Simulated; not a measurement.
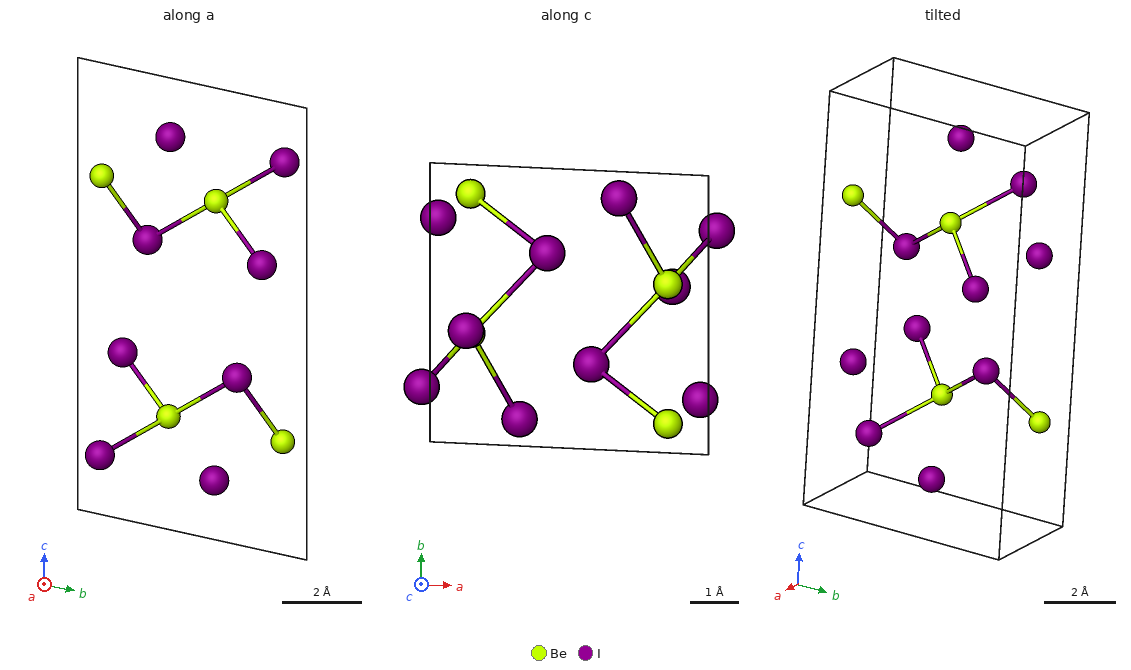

An orthographic ball-and-stick view of the structure, along the a axis, along the c axis and slightly off an axis. The conventional unit cell is outlined; an atom on or near a face, edge or corner is repeated at each equivalent position.

Question: Formula?

Answer: BeI2. The cell holds 4 Be, 8 I, counting shared atoms by their share.

Question: Which of the Bravais lattices applies?

Answer: Primitive triclinic.

Question: What lies around I?

Answer: Two Be in a bent arrangement at about 2.4 Å.

Question: What is the topology of the bonding, in broad terms?

Answer: The bonds build BeI2 chains along [010].

Its origin is a structure as deposited in the Crystallography Open Database. The cell was then strained or its atoms displaced on purpose. It went into a calculation with the program.

Run time: a run of the PBE+D3(BJ) single point behind this (12 atoms in its input) took 18 s of wall time on 2 threads of Intel Xeon at 2.6 GHz (Ice Lake), with a peak memory of 1 GiB. The host was shared with other jobs. The program was a development build.
